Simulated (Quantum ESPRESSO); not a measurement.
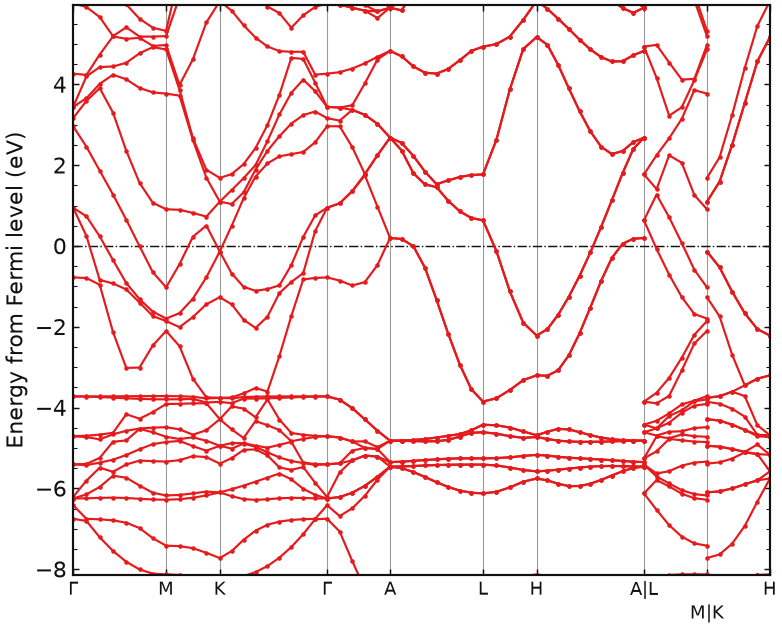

Band structure of NiAs-type AuSn, space group P6_3/mmc, 4 atoms in the cell (a = 4.314 Å, c = 5.512 Å (hexagonal axes)). Computed with Quantum ESPRESSO: AM05, PseudoDojo 0.4.1 SR PBE standard, no spin polarisation, no spin-orbit coupling, 7×7×5 k mesh, 1034 eV cutoff, Fermi-Dirac smearing of 0.05 eV. Energies are counted from the Fermi level.

A metal: 4 bands cross the Fermi level along this path. Bands cross the Fermi level on Γ–M, M–K, K–Γ, Γ–A, A–L, L–H, H–A and L–M, and not on K–H. At M the nearest levels lie 1.02 eV below and 0.91 eV above the Fermi level.

The potentials were made for another functional. Spin-orbit coupling is left out, which matters for Au and Sn. Bands are joined in order of energy, so crossings between the computed points show as kinks or gaps.

The AM05 band structure behind this (4 atoms in its input) took 5.4 min (wall time) on one thread of Arm Neoverse V1. The host was shared, so the time is rough. Quantum ESPRESSO was version 7.5.
